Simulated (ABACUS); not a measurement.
**Geometry relaxation, with input and output: Ti (part 2 of 2)**

Continued. System: Ti (Im-3m, 1 atom in the cell). Method: Kohn-Sham DFT of a periodic cell, r2SCAN, SG15 ONCV 1.2 PBE, no spin polarisation (ABACUS 3.10.1); cutoff 1319.75 eV, 7×7×7 k-mesh, fermi-dirac of 0.05 eV. The structure derives from an entry of the Crystallography Open Database.

Geometry of the input (Å; fractional positions):
```
2.8423  0.0000  0.0000
-0.9474  2.6797  0.0000
-0.9474  -1.3399  2.3207
Ti 0.0000  0.0000  0.0000
```

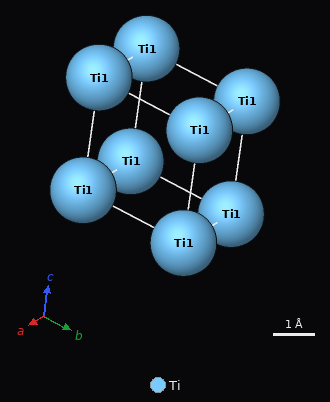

Fig. 1: The geometry at step 1 of the log (spheres-only view of the cell of the calculation, seen slightly off an axis; atoms are numbered from 1 in the order of the input).

What the program printed, continued
```
 PW ALGORITHM --------------- ION=   1  ELEC=   4--------------------------------

 Density error is 1.36022778004e-05
                          Error Threshold = 2.00072747436e-06
----------------------------------------------------------
     Energy           Rydberg                 eV
----------------------------------------------------------
 E_KohnSham     -115.3870918228      -1569.9219244396
 E_Harris       -115.3823413212      -1569.8572905491
 E_Fermi        0.9619694829         13.0882662693
----------------------------------------------------------

 PW ALGORITHM --------------- ION=   1  ELEC=   5--------------------------------

 Density error is 7.58333312041e-06
                          Error Threshold = 1.13352315003e-07
----------------------------------------------------------
     Energy           Rydberg                 eV
----------------------------------------------------------
 E_KohnSham     -115.3872997640      -1569.9247536251
 E_Harris       -115.3863772973      -1569.9122028216
 E_Fermi        0.9620627753         13.0895355784
----------------------------------------------------------

 PW ALGORITHM --------------- ION=   1  ELEC=   6--------------------------------

 Density error is 7.09195651591e-07
                          Error Threshold = 6.31944426701e-08
----------------------------------------------------------
     Energy           Rydberg                 eV
----------------------------------------------------------
 E_KohnSham     -115.3873050372      -1569.9248253701
 E_Harris       -115.3813049665      -1569.8431902201
 E_Fermi        0.9621354441         13.0905242875
----------------------------------------------------------

 PW ALGORITHM --------------- ION=   1  ELEC=   7--------------------------------

 Density error is 9.12873155651e-08
                          Error Threshold = 5.90996376326e-09
----------------------------------------------------------
     Energy           Rydberg                 eV
----------------------------------------------------------
 E_KohnSham     -115.3873052637      -1569.9248284512
 E_Harris       -115.3856420895      -1569.9021998059
 E_Fermi        0.9622238761         13.0917274661
----------------------------------------------------------

 PW ALGORITHM --------------- ION=   1  ELEC=   8--------------------------------

 Density error is 8.03856762389e-10
                          Error Threshold = 7.60727629709e-10
----------------------------------------------------------
     Energy           Rydberg                 eV
----------------------------------------------------------
 E_KohnSham     -115.3873053034      -1569.9248289914
 E_KS(sigma->0) -115.3868636293      -1569.9188197076
 E_Harris       -115.3871445892      -1569.9226423636
 E_band         -12.8168541768       -174.3822472401
 E_one_elec     -39.8920437267       -542.7590995488
 E_Hartree      23.2785428426        316.7208237971
 E_xc           -14.2771520583       -194.2506192055
 E_Ewald        -84.4957690129       -1149.6239154667
 E_entropy(-TS) -0.0008833481        -0.0120185674
 E_descf        0.0000000000         0.0000000000
 E_exx          0.0000000000         0.0000000000
 E_Fermi        0.9622395733         13.0919410381
----------------------------------------------------------

 charge density convergence is achieved
 final etot is -1569.924829 eV
 EFERMI = 13.091941038 eV

 STATE ENERGY(eV) AND OCCUPATIONS    NSPIN == 1
[... levels at 5 further k points ...]

------------------------------------------------------------------------------------------
 TOTAL-FORCE (eV/Angstrom)
------------------------------------------------------------------------------------------
                       Ti1         0.0000000000         0.0000000000         0.0000000000
------------------------------------------------------------------------------------------

----------------------------------------------------------------
 TOTAL-STRESS (KBAR)
----------------------------------------------------------------
       -26.9598838784         0.0000000023         0.0000000041
         0.0000000023       -26.9598838766         0.0000000058
         0.0000000041         0.0000000058       -26.9598838704
----------------------------------------------------------------
 TOTAL-PRESSURE: -26.959884 KBAR

 Largest gradient in force is 0.000000 eV/A.
 Threshold is 0.005000 eV/A.

 Largest gradient in stress is 26.959884 kbar.
 Threshold is 0.500000 kbar.

 Relaxation is not converged yet!
DIRECT COORDINATES
    atom                   x                   y                   z     mag                  vx                  vy                  vz
taud_Ti1            0.0000000000        0.0000000000        0.0000000000  0.0000        0.0000000000        0.0000000000        0.0000000000

                          Volume (Bohr^3) = 114.040894
                             Volume (A^3) = 16.899097

 Lattice vectors: (Cartesian coordinate: in unit of a_0)
            +2.800025           +0.000000           +0.000000
            -0.933342           +2.639889           +0.000000
            -0.933342           -1.319945           +2.286211
 Reciprocal vectors: (Cartesian coordinate: in unit of 2 pi/a_0)
            +0.357140           +0.126268           +0.218702
            -0.000000           +0.378804           +0.218702
            -0.000000           -0.000000           +0.437405

 -------------------------------------------
 STEP OF RELAXATION : 2
 -------------------------------------------

[... set-up of the moved cell ...]

 PW ALGORITHM --------------- ION=   2  ELEC=   1--------------------------------
 Notice: Threshold on eigenvalues was too large.
 hsover_error=0.120000 > DRHO=0.000206
 Origin diag ethr = 0.010000
 New diag ethr = 0.000002

 Density error is 0.000033661935
                          Error Threshold = 0.000001716745
----------------------------------------------------------
     Energy           Rydberg                 eV
----------------------------------------------------------
 E_KohnSham     -115.3868477147      -1569.9186031784
 E_Harris       -115.2622857921      -1568.2238512772
 E_Fermi        1.0129370573         13.7817156952
----------------------------------------------------------

[... 3 further cycles ...]
 PW ALGORITHM --------------- ION=   2  ELEC=   5--------------------------------

 Density error is 0.000000009031
                          Error Threshold = 0.000000009285
----------------------------------------------------------
     Energy           Rydberg                 eV
----------------------------------------------------------
 E_KohnSham     -115.3873233364      -1569.9250743431
 E_KS(sigma->0) -115.3868982784      -1569.9192911328
 E_Harris       -115.3873030591      -1569.9247984570
 E_band         -12.1395205943       -165.1666510708
 E_one_elec     -37.9969965473       -516.9756599295
 E_Hartree      22.6955341273        308.7885832841
 E_xc           -14.3136688859       -194.7474561331
 E_Ewald        -85.7713419145       -1166.9789751439
 E_entropy(-TS) -0.0008501159        -0.0115664208
 E_descf        0.0000000000         0.0000000000
 E_exx          0.0000000000         0.0000000000
 E_Fermi        1.0143901785         13.8014864226
----------------------------------------------------------

 charge density convergence is achieved
 final etot is -1569.92507434314 eV
 EFERMI = 13.80148642263 eV

 STATE ENERGY(eV) AND OCCUPATIONS    NSPIN == 1
[... levels at 5 further k points ...]

------------------------------------------------------------------------------------------
 TOTAL-FORCE (eV/Angstrom)
------------------------------------------------------------------------------------------
                       Ti1         0.0000000000         0.0000000000         0.0000000000
------------------------------------------------------------------------------------------

----------------------------------------------------------------
 TOTAL-STRESS (KBAR)
----------------------------------------------------------------
        28.2036688748        -0.0000000025        -0.0000000044
        -0.0000000025        28.2036688729        -0.0000000063
        -0.0000000044        -0.0000000063        28.2036688662
----------------------------------------------------------------
 TOTAL-PRESSURE: 28.203669 KBAR

 Largest gradient in force is 0.000000 eV/A.
 Threshold is 0.005000 eV/A.

 Largest gradient in stress is 28.203669 kbar.
 Threshold is 0.500000 kbar.

 Relaxation is not converged yet!
DIRECT COORDINATES
    atom                   x                   y                   z     mag                  vx                  vy                  vz
taud_Ti1            0.0000000000        0.0000000000        0.0000000000  0.0000        0.0000000000        0.0000000000        0.0000000000

                          Volume (Bohr^3) = 116.570101
                             Volume (A^3) = 17.273886

 Lattice vectors: (Cartesian coordinate: in unit of a_0)
            +2.820574           +0.000000           +0.000000
            -0.940191           +2.659263           +0.000000
            -0.940191           -1.329631           +2.302989
 Reciprocal vectors: (Cartesian coordinate: in unit of 2 pi/a_0)
            +0.354538           +0.125348           +0.217109
            -0.000000           +0.376044           +0.217109
            -0.000000           -0.000000           +0.434218

 -------------------------------------------
 STEP OF RELAXATION : 3
 -------------------------------------------

[... set-up of the moved cell ...]

 PW ALGORITHM --------------- ION=   3  ELEC=   1--------------------------------
 Notice: Threshold on eigenvalues was too large.
 hsover_error=0.120000 > DRHO=0.000153
 Origin diag ethr = 0.010000
 New diag ethr = 0.000001

 Density error is 0.000068466002
                          Error Threshold = 0.000001272030
----------------------------------------------------------
     Energy           Rydberg                 eV
----------------------------------------------------------
 E_KohnSham     -115.3874209150      -1569.9264019683
 E_Harris       -115.4868789768      -1571.2795983207
 E_Fermi        0.9907995714         13.4805197465
----------------------------------------------------------

[... 3 further cycles ...]
 PW ALGORITHM --------------- ION=   3  ELEC=   5--------------------------------

 Density error is 0.000000001828
                          Error Threshold = 0.000000000772
----------------------------------------------------------
     Energy           Rydberg                 eV
----------------------------------------------------------
 E_KohnSham     -115.3875593776      -1569.9282858485
 E_KS(sigma->0) -115.3871296749      -1569.9224394430
 E_Harris       -115.3872621036      -1569.9242412287
 E_band         -12.4730506217       -169.7045598971
 E_one_elec     -38.9242733811       -529.5919084930
 E_Hartree      22.9796797724        312.6545831197
 E_xc           -14.2956291027       -194.5020122913
 E_Ewald        -85.1464772607       -1158.4772553728
 E_entropy(-TS) -0.0008594055        -0.0116928110
 E_descf        0.0000000000         0.0000000000
 E_exx          0.0000000000         0.0000000000
 E_Fermi        0.9886757078         13.4516231002
----------------------------------------------------------

 charge density convergence is achieved
 final etot is -1569.92828584847 eV
 EFERMI = 13.45162310020 eV

 STATE ENERGY(eV) AND OCCUPATIONS    NSPIN == 1
 1/5 kpoint (Cartesian) = 0.00000 0.00000 0.00000 (1961 pws)
       1     -45.971039       0.005831
       2     -20.620987       0.005831
       3     -20.620987       0.005831
       4     -20.620987       0.005831
       5       6.924632       0.005831
       6      14.616335       0.000000
       7      14.616335       0.000000
       8      14.616335       0.000000
       9      16.444956       0.000000
      10      16.444956       0.000000

 2/5 kpoint (Cartesian) = -0.05065 0.03581 0.00000 (1936 pws)
       1     -45.945951       0.069971
       2     -20.755872       0.069971
       3     -20.661901       0.069971
       4     -20.621943       0.069971
       5       7.637436       0.069971
       6      14.293766       0.000000
       7      14.446197       0.000000
       8      15.133561       0.000000
       9      16.161693       0.000000
      10      16.470112       0.000000

 3/5 kpoint (Cartesian) = -0.10130 0.07163 0.00000 (1930 pws)
       1     -45.889195       0.069971
       2     -21.050649       0.069971
       3     -20.752823       0.069971
       4     -20.624176       0.069971
       5       9.395891       0.069971
       6      13.640763       0.001557
       7      13.796803       0.000070
       8      16.208086       0.000000
       9      16.468545       0.000000
      10      16.597622       0.000000

 4/5 kpoint (Cartesian) = -0.15194 0.10744 0.00000 (1922 pws)
       1     -45.843292       0.069971
       2     -21.279425       0.069971
       3     -20.824751       0.069971
       4     -20.626049       0.069971
       5      10.683889       0.069971
       6      13.173399       0.069704
       7      14.053305       0.000000
       8      16.437355       0.000000
       9      16.782982       0.000000
      10      17.818492       0.000000

 5/5 kpoint (Cartesian) = -0.05065 -0.07163 0.06203 (1941 pws)
       1     -45.905007       0.139942
       2     -20.956223       0.139942
       3     -20.713097       0.139942
       4     -20.652519       0.139942
       5       8.908681       0.139942
       6      13.832032       0.000069
       7      13.900299       0.000018
       8      15.938930       0.000000
       9      16.159262       0.000000
      10      16.678042       0.000000

------------------------------------------------------------------------------------------
 TOTAL-FORCE (eV/Angstrom)
------------------------------------------------------------------------------------------
                       Ti1         0.0000000000         0.0000000000         0.0000000000
------------------------------------------------------------------------------------------

----------------------------------------------------------------
 TOTAL-STRESS (KBAR)
----------------------------------------------------------------
         0.1522934337        -0.0000000000        -0.0000000000
        -0.0000000000         0.1522934337        -0.0000000000
        -0.0000000000        -0.0000000000         0.1522934336
----------------------------------------------------------------
 TOTAL-PRESSURE: 0.152293 KBAR

 Largest gradient in force is 0.000000 eV/A.
 Threshold is 0.005000 eV/A.

 Largest gradient in stress is 0.152293 kbar.
 Threshold is 0.500000 kbar.

 Relaxation is converged!

 --------------------------------------------
 !FINAL_ETOT_IS -1569.9282858484668850 eV
 --------------------------------------------
```

Trajectory as extended XYZ (Å, eV, eV/Å), 3 frames, from step=0 to step=2
```
1
Lattice="2.8423 0.0000 0.0000 -0.9474 2.6797 0.0000 -0.9474 -1.3399 2.3207" Properties=species:S:1:pos:R:3:forces:R:3 step=0 energy=-1569.92483 pressure_GPa=-2.70
Ti    0.0000    0.0000    0.0000    0.0000   0.0000   0.0000
1
Lattice="2.8000 0.0000 0.0000 -0.9333 2.6399 0.0000 -0.9333 -1.3199 2.2862" Properties=species:S:1:pos:R:3:forces:R:3 step=1 energy=-1569.92507 pressure_GPa=2.82
Ti    0.0000    0.0000    0.0000    0.0000   0.0000   0.0000
1
Lattice="2.8206 0.0000 0.0000 -0.9402 2.6593 0.0000 -0.9402 -1.3296 2.3030" Properties=species:S:1:pos:R:3:forces:R:3 step=2 energy=-1569.92829 pressure_GPa=0.02
Ti    0.0000    0.0000    0.0000    0.0000   0.0000   0.0000
```

Results in brief

| quantity | value |
| --- | --- |
| outcome | converged |
| space group (tolerance 0.01 Å) | Im-3m (229) |
| electrons treated | 12 |
| free energy | −1569.9283 eV |
| Fermi energy | 13.452 eV |
| gap on the k-point mesh | none (metallic) |
| pressure | 0.02 GPa |
| final volume | 17.27 Å³ |
| largest force (length of the vector) at the end | under 0.001 eV/Å |
| final cell | a = 2.821 Å, b = 2.821 Å, c = 2.821 Å, α = 109.47°, β = 109.47°, γ = 109.47° |
| hardware | 4 threads of AMD EPYC (Zen 3), 16 GiB of memory available, shared host |
